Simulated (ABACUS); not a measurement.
# Geometry relaxation, with input and output: Fe (part 3 of 3)

Continued. System: Fe (Im-3m, 1 atom in the cell). Method: Kohn-Sham DFT of a periodic cell, BLYP, unnamed-code NC PBE, spin-polarised (ABACUS 3.10.1); cutoff 1224.51 eV, 10×10×10 k-mesh, fermi-dirac of 0.05 eV, collinear spins. The structure derives from an entry of the Crystallography Open Database.

Geometry of the input (Å; fractional positions):
```
-1.4430  1.4430  1.4430
1.4430  -1.4430  1.4430
1.4430  1.4430  -1.4430
Fe 0.0000  0.0000  0.0000
```

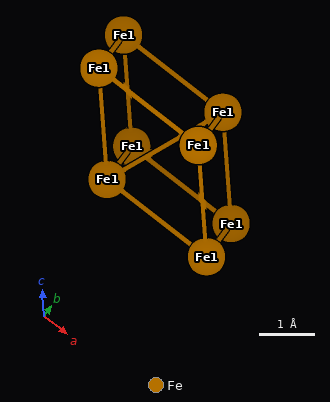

Figure 1. The geometry at step 2 of the log (ball-and-stick view of the cell of the calculation, seen slightly off an axis; atoms are numbered from 1 in the order of the input).

### The program's output, continued
```
----------------------------------------------------------------
        71.3225635749         0.0000000000         0.0000000000
         0.0000000000        71.3225635749        -0.0000000000
        -0.0000000000        -0.0000000000        71.3225635749
----------------------------------------------------------------
 TOTAL-PRESSURE: 71.322564 KBAR

 Largest gradient in force is 0.000000 eV/A.
 Threshold is 0.020000 eV/A.

 Largest gradient in stress is 71.322564 kbar.
 Threshold is 1.000000 kbar.

 Relaxation is not converged yet!
DIRECT COORDINATES
    atom                   x                   y                   z     mag                  vx                  vy                  vz
taud_Fe1            0.0000000000        0.0000000000        0.0000000000  3.0000        0.0000000000        0.0000000000        0.0000000000

                          Volume (Bohr^3) = 78.717847
                             Volume (A^3) = 11.664768

 Lattice vectors: (Cartesian coordinate: in unit of a_0)
            -1.428693           +1.428693           +1.428693
            +1.428693           -1.428693           +1.428693
            +1.428693           +1.428693           -1.428693
 Reciprocal vectors: (Cartesian coordinate: in unit of 2 pi/a_0)
            +0.000000           +0.349970           +0.349970
            +0.349970           +0.000000           +0.349970
            +0.349970           +0.349970           +0.000000

 -------------------------------------------
 STEP OF RELAXATION : 3
 -------------------------------------------

[... set-up of the moved cell ...]

 PW ALGORITHM --------------- ION=   3  ELEC=   1--------------------------------
 Notice: Threshold on eigenvalues was too large.
 hsover_error=0.160000 > DRHO=0.001076
 Origin diag ethr = 0.010000
 New diag ethr = 0.000007
          total magnetism (Bohr mag/cell) = 2.144023
       absolute magnetism (Bohr mag/cell) = 2.257723
                        nelec for spin up = 9.072011
                      nelec for spin down = 6.927989

 Density error is 0.001371303203
                          Error Threshold = 0.000006727534
----------------------------------------------------------
     Energy           Rydberg                 eV
----------------------------------------------------------
 E_KohnSham     -259.8602567915      -3535.5801761082
 E_Harris       -259.4461602472      -3529.9461035836
 E_Fermi        1.3494054327         18.3596027967
----------------------------------------------------------

[... 5 further cycles ...]
 PW ALGORITHM --------------- ION=   3  ELEC=   7--------------------------------
          total magnetism (Bohr mag/cell) = 2.138961478983
       absolute magnetism (Bohr mag/cell) = 2.261520880762
                        nelec for spin up = 9.069480739491
                      nelec for spin down = 6.930519260509

 Density error is 0.000000004827
                          Error Threshold = 0.000000000116
----------------------------------------------------------
     Energy           Rydberg                 eV
----------------------------------------------------------
 E_KohnSham     -259.8605919040      -3535.5847355477
 E_KS(sigma->0) -259.8603162410      -3535.5809849590
 E_Harris       -259.8612100307      -3535.5931455922
 E_band         -15.6299801753       -212.6567900114
 E_one_elec     -102.9180160458      -1400.2714450786
 E_Hartree      62.1762687312        845.9515351240
 E_xc           -46.5813314331       -633.7715279173
 E_Ewald        -172.5369618301      -2347.4857964984
 E_entropy(-TS) -0.0005513262        -0.0075011774
 E_descf        0.0000000000         0.0000000000
 E_exx          0.0000000000         0.0000000000
 E_Fermi        1.3567356980         18.4593361723
----------------------------------------------------------

 charge density convergence is achieved
 final etot is -3535.58473554767 eV
 EFERMI = 18.45933617230 eV

 STATE ENERGY(eV) AND OCCUPATIONS    NSPIN == 2
SPIN UP :
[... levels at 24 further k points ...]

------------------------------------------------------------------------------------------
 TOTAL-FORCE (eV/Angstrom)
------------------------------------------------------------------------------------------
                       Fe1         0.0000000000         0.0000000000         0.0000000000
------------------------------------------------------------------------------------------

----------------------------------------------------------------
 TOTAL-STRESS (KBAR)
----------------------------------------------------------------
        -1.1113122586        -0.0000000000        -0.0000000000
        -0.0000000000        -1.1113122586         0.0000000000
         0.0000000000         0.0000000000        -1.1113122586
----------------------------------------------------------------
 TOTAL-PRESSURE: -1.111312 KBAR

 Largest gradient in force is 0.000000 eV/A.
 Threshold is 0.020000 eV/A.

 Largest gradient in stress is 1.111312 kbar.
 Threshold is 1.000000 kbar.

 Relaxation is not converged yet!
DIRECT COORDINATES
    atom                   x                   y                   z     mag                  vx                  vy                  vz
taud_Fe1            0.0000000000        0.0000000000        0.0000000000  3.0000        0.0000000000        0.0000000000        0.0000000000

                          Volume (Bohr^3) = 78.716179
                             Volume (A^3) = 11.664520

 Lattice vectors: (Cartesian coordinate: in unit of a_0)
            -1.428683           +1.428683           +1.428683
            +1.428683           -1.428683           +1.428683
            +1.428683           +1.428683           -1.428683
 Reciprocal vectors: (Cartesian coordinate: in unit of 2 pi/a_0)
            +0.000000           +0.349973           +0.349973
            +0.349973           +0.000000           +0.349973
            +0.349973           +0.349973           +0.000000

 -------------------------------------------
 STEP OF RELAXATION : 4
 -------------------------------------------

[... set-up of the moved cell ...]

 PW ALGORITHM --------------- ION=   4  ELEC=   1--------------------------------
 Notice: Threshold on eigenvalues was too large.
 hsover_error=0.160000 > DRHO=0.000131
 Origin diag ethr = 0.010000
 New diag ethr = 0.000001
          total magnetism (Bohr mag/cell) = 2.138146
       absolute magnetism (Bohr mag/cell) = 2.263264
                        nelec for spin up = 9.069073
                      nelec for spin down = 6.930927

 Density error is 0.000130041447
                          Error Threshold = 0.000000816072
----------------------------------------------------------
     Energy           Rydberg                 eV
----------------------------------------------------------
 E_KohnSham     -259.8605615173      -3535.5843221142
 E_Harris       -259.9863601802      -3537.2959007311
 E_Fermi        1.3591340708         18.4919677087
----------------------------------------------------------

[... 3 further cycles ...]
 PW ALGORITHM --------------- ION=   4  ELEC=   5--------------------------------
          total magnetism (Bohr mag/cell) = 2.138895508436
       absolute magnetism (Bohr mag/cell) = 2.261478402476
                        nelec for spin up = 9.069447754218
                      nelec for spin down = 6.930552245782

 Density error is 0.000000007022
                          Error Threshold = 0.000000002142
----------------------------------------------------------
     Energy           Rydberg                 eV
----------------------------------------------------------
 E_KohnSham     -259.8605919097      -3535.5847356247
 E_KS(sigma->0) -259.8603163669      -3535.5809866726
 E_Harris       -259.8610971899      -3535.5916103150
 E_band         -15.6294935448       -212.6501690630
 E_one_elec     -102.9161504919      -1400.2460629157
 E_Hartree      62.1756443252        845.9430396436
 E_xc           -46.5813540993       -633.7718363056
 E_Ewald        -172.5381805581      -2347.5023781428
 E_entropy(-TS) -0.0005510856        -0.0074979042
 E_descf        0.0000000000         0.0000000000
 E_exx          0.0000000000         0.0000000000
 E_Fermi        1.3567802447         18.4599422618
----------------------------------------------------------

 charge density convergence is achieved
 final etot is -3535.58473562473 eV
 EFERMI = 18.45994226183 eV

 STATE ENERGY(eV) AND OCCUPATIONS    NSPIN == 2
SPIN UP :
[... levels at 24 further k points ...]

------------------------------------------------------------------------------------------
 TOTAL-FORCE (eV/Angstrom)
------------------------------------------------------------------------------------------
                       Fe1         0.0000000000         0.0000000000         0.0000000000
------------------------------------------------------------------------------------------

----------------------------------------------------------------
 TOTAL-STRESS (KBAR)
----------------------------------------------------------------
        -1.0759442449         0.0000000000         0.0000000000
         0.0000000000        -1.0759442449        -0.0000000000
        -0.0000000000        -0.0000000000        -1.0759442449
----------------------------------------------------------------
 TOTAL-PRESSURE: -1.075944 KBAR

 Largest gradient in force is 0.000000 eV/A.
 Threshold is 0.020000 eV/A.

 Largest gradient in stress is 1.075944 kbar.
 Threshold is 1.000000 kbar.

 Relaxation is not converged yet!
DIRECT COORDINATES
    atom                   x                   y                   z     mag                  vx                  vy                  vz
taud_Fe1            0.0000000000        0.0000000000        0.0000000000  3.0000        0.0000000000        0.0000000000        0.0000000000

                          Volume (Bohr^3) = 78.711175
                             Volume (A^3) = 11.663779

 Lattice vectors: (Cartesian coordinate: in unit of a_0)
            -1.428652           +1.428652           +1.428652
            +1.428652           -1.428652           +1.428652
            +1.428652           +1.428652           -1.428652
 Reciprocal vectors: (Cartesian coordinate: in unit of 2 pi/a_0)
            +0.000000           +0.349980           +0.349980
            +0.349980           +0.000000           +0.349980
            +0.349980           +0.349980           +0.000000

 -------------------------------------------
 STEP OF RELAXATION : 5
 -------------------------------------------

[... set-up of the moved cell ...]

 PW ALGORITHM --------------- ION=   5  ELEC=   1--------------------------------
 Notice: Threshold on eigenvalues was too large.
 hsover_error=0.160000 > DRHO=0.000000
 Origin diag ethr = 0.010000
 New diag ethr = 0.000000
          total magnetism (Bohr mag/cell) = 2.138931
       absolute magnetism (Bohr mag/cell) = 2.261482
                        nelec for spin up = 9.069466
                      nelec for spin down = 6.930534

 Density error is 0.000000004962
                          Error Threshold = 0.000000000047
----------------------------------------------------------
     Energy           Rydberg                 eV
----------------------------------------------------------
 E_KohnSham     -259.8605919248      -3535.5847358299
 E_KS(sigma->0) -259.8603163085      -3535.5809858778
 E_Harris       -259.8597233321      -3535.5729180204
 E_band         -15.6284441246       -212.6358909690
 E_one_elec     -102.9113381486      -1400.1805876264
 E_Hartree      62.1747433260        845.9307809215
 E_xc           -46.5816090243       -633.7753047392
 E_Ewald        -172.5418368452      -2347.5521244817
 E_entropy(-TS) -0.0005512326        -0.0074999041
 E_descf        0.0000000000         0.0000000000
 E_exx          0.0000000000         0.0000000000
 E_Fermi        1.3568564852         18.4609795671
----------------------------------------------------------

 charge density convergence is achieved
 final etot is -3535.58473582986 eV
 EFERMI = 18.46097956708 eV

 STATE ENERGY(eV) AND OCCUPATIONS    NSPIN == 2
SPIN UP :
 1/12 kpoint (Cartesian) = 0.00000 0.00000 0.00000 (1157 pws)
       1     -69.460130       0.001000
       2     -35.325314       0.001000
       3     -35.325314       0.001000
       4     -35.325314       0.001000
       5      10.267332       0.001000
       6      16.195802       0.001000
       7      16.195802       0.001000
       8      16.195802       0.001000
       9      17.389640       0.001000
      10      17.389640       0.001000
      11      42.921768       0.000000
      12      42.921768       0.000000
      13      42.921768       0.000000
      14      48.316357       0.000000

 2/12 kpoint (Cartesian) = 0.03500 -0.03500 0.00000 (1165 pws)
       1     -69.453322       0.012000
       2     -35.362402       0.012000
       3     -35.337745       0.012000
       4     -35.325258       0.012000
       5      10.671074       0.012000
       6      16.089345       0.012000
       7      16.183808       0.012000
       8      16.410720       0.012000
       9      17.293038       0.012000
      10      17.398342       0.012000
      11      40.732739       0.000000
      12      42.341779       0.000000
      13      42.716631       0.000000
      14      46.703431       0.000000

 3/12 kpoint (Cartesian) = 0.07000 -0.07000 0.00000 (1162 pws)
       1     -69.435474       0.012000
       2     -35.458861       0.012000
       3     -35.370188       0.012000
       4     -35.325101       0.012000
       5      11.785179       0.012000
       6      15.818033       0.012000
       7      16.095695       0.012000
       8      17.003190       0.012000
       9      17.198868       0.012000
      10      17.429019       0.012000
      11      36.406382       0.000000
      12      40.432978       0.000000
      13      42.326496       0.000000
      14      43.437090       0.000000

 4/12 kpoint (Cartesian) = 0.10499 -0.10499 0.00000 (1158 pws)
       1     -69.413357       0.012000
       2     -35.576832       0.012000
       3     -35.410114       0.012000
       4     -35.324920       0.012000
       5      13.117630       0.012000
       6      15.496353       0.012000
       7      16.281562       0.012000
       8      17.306247       0.012000
       9      17.483323       0.012000
      10      17.807724       0.012000
      11      31.800217       0.000000
      12      38.406481       0.000000
      13      40.675176       0.000000
      14      42.002514       0.000000

 5/12 kpoint (Cartesian) = 0.13999 -0.13999 0.00000 (1166 pws)
       1     -69.395421       0.012000
       2     -35.671290       0.012000
       3     -35.442274       0.012000
       4     -35.324791       0.012000
       5      13.655473       0.012000
       6      15.246199       0.012000
       7      17.310538       0.012000
       8      17.541308       0.012000
       9      17.893320       0.012000
      10      18.534898       0.002228
      11      27.720859       0.000000
      12      37.022050       0.000000
      13      38.754634       0.000000
      14      41.810302       0.000000

 6/12 kpoint (Cartesian) = 0.17499 0.17499 0.34998 (1180 pws)
       1     -69.388560       0.006000
       2     -35.707142       0.006000
       3     -35.454528       0.006000
       4     -35.324746       0.006000
       5      13.683100       0.006000
       6      15.152866       0.006000
       7      17.446568       0.006000
       8      17.566967       0.006000
       9      18.835665       0.000003
      10      19.151981       0.000000
      11      25.640135       0.000000
      12      36.535859       0.000000
      13      38.052978       0.000000
      14      41.747937       0.000000

[... levels at 18 further k points ...]

------------------------------------------------------------------------------------------
 TOTAL-FORCE (eV/Angstrom)
------------------------------------------------------------------------------------------
                       Fe1         0.0000000000         0.0000000000         0.0000000000
------------------------------------------------------------------------------------------

----------------------------------------------------------------
 TOTAL-STRESS (KBAR)
----------------------------------------------------------------
         0.4861106428         0.0000000000         0.0000000000
         0.0000000000         0.4861106428        -0.0000000000
        -0.0000000000        -0.0000000000         0.4861106428
----------------------------------------------------------------
 TOTAL-PRESSURE: 0.486111 KBAR

 Largest gradient in force is 0.000000 eV/A.
 Threshold is 0.020000 eV/A.

 Largest gradient in stress is 0.486111 kbar.
 Threshold is 1.000000 kbar.

 Relaxation is converged!

 --------------------------------------------
 !FINAL_ETOT_IS -3535.5847358298606196 eV
 --------------------------------------------
```

### Trajectory as extended XYZ (Å, eV, eV/Å), 5 frames, from step=0 to step=4
```
1
Lattice="-1.4430 1.4430 1.4430 1.4430 -1.4430 1.4430 1.4430 1.4430 -1.4430" Properties=species:S:1:pos:R:3:forces:R:3 step=0 energy=-3535.57831 pressure_GPa=-5.53
Fe    0.0000    0.0000    0.0000    0.0000   0.0000   0.0000
1
Lattice="-1.4131 1.4131 1.4131 1.4131 -1.4131 1.4131 1.4131 1.4131 -1.4131" Properties=species:S:1:pos:R:3:forces:R:3 step=1 energy=-3535.57656 pressure_GPa=7.13
Fe    0.0000    0.0000    0.0000    0.0000   0.0000   0.0000
1
Lattice="-1.4287 1.4287 1.4287 1.4287 -1.4287 1.4287 1.4287 1.4287 -1.4287" Properties=species:S:1:pos:R:3:forces:R:3 step=2 energy=-3535.58474 pressure_GPa=-0.11
Fe    0.0000    0.0000    0.0000    0.0000   0.0000   0.0000
1
Lattice="-1.4287 1.4287 1.4287 1.4287 -1.4287 1.4287 1.4287 1.4287 -1.4287" Properties=species:S:1:pos:R:3:forces:R:3 step=3 energy=-3535.58474 pressure_GPa=-0.11
Fe    0.0000    0.0000    0.0000    0.0000   0.0000   0.0000
1
Lattice="-1.4287 1.4287 1.4287 1.4287 -1.4287 1.4287 1.4287 1.4287 -1.4287" Properties=species:S:1:pos:R:3:forces:R:3 step=4 energy=-3535.58474 pressure_GPa=0.05
Fe    0.0000    0.0000    0.0000    0.0000   0.0000   0.0000
```

The BLYP cell relaxation behind this took 20 s of wall time on 4 MPI ranks of AMD EPYC 9R14 (Zen 4). The host was shared, so the time is rough.
